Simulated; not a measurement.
Input

```
crystal:
  lattice:
    - [0.0, 3.6812192489, 3.6812192489]
    - [3.6812192489, 0.0, 3.6812192489]
    - [3.6812192489, 3.6812192489, 0.0]
  atoms:
    - { symbol: Te, position: [0.0, 0.0, 0.0] }
    - { symbol: Na, position: [0.75, 0.75, 0.75] }
    - { symbol: Na, position: [0.25, 0.25, 0.25] }
hamiltonian:
  xc: lda
  pseudopotentials: { kind: paw }
kpoints:
  mp_grid: { grid: [6, 6, 6] }
scf:
  occupations: { method: fermi_dirac, width: 0.05 }
output:
  forces: true
  stress: true
  eigenvalues: true
  write_density: true
  write_potential: true
  elf: true
  volumetric_format: npy
```

Command:

```sh
dft run input.yaml --threads 2 --pin off --max-ram 5632MiB --backend cpu --events-out ev --progress --plain --runs-dir out
```

Below, planes, directions and counts refer to the conventional cell (a = 7.36 Å, b = 7.36 Å, c = 7.36 Å, α = 90.00°, β = 90.00°, γ = 90.00°).

Space group Fm-3m.

All numbers below come from Kohn-Sham DFT of a periodic cell, LDA, built-in PAW.

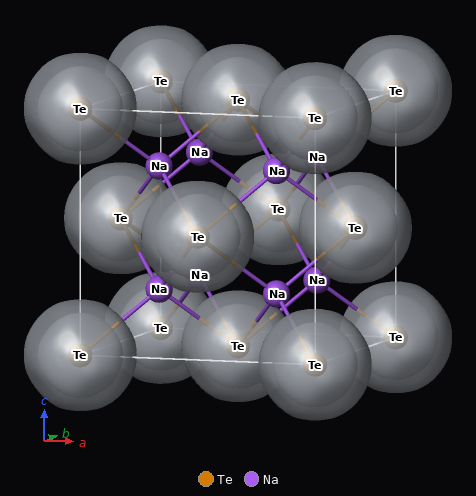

Na₂Te. Isosurface of the electron localisation function at 0.7 (grey), seen slightly off an axis. Core shells and regions of very low density are left out. Sticks mark near contacts.

In a PAW calculation such maps are meaningful between the atoms, not at the nuclei.

Where are the electrons localised?

The surface consists of four regions wrapped around Te (the valence shell of each), counted in one cell of 12 atoms. Any copies at cell faces, edges or corners count once.

Values along the shortest contacts:
Na–Te (3.19 Å): the ELF peaks at about 0.75 in the valence shell of Te, 1.4 Å from its nucleus, and is about 0.70 at the midpoint.

Does the calculation make it a metal, or give it a gap?

It is gapped, with a Kohn–Sham gap of 1.8 eV on the k-point mesh, an upper bound to the gap of this method.
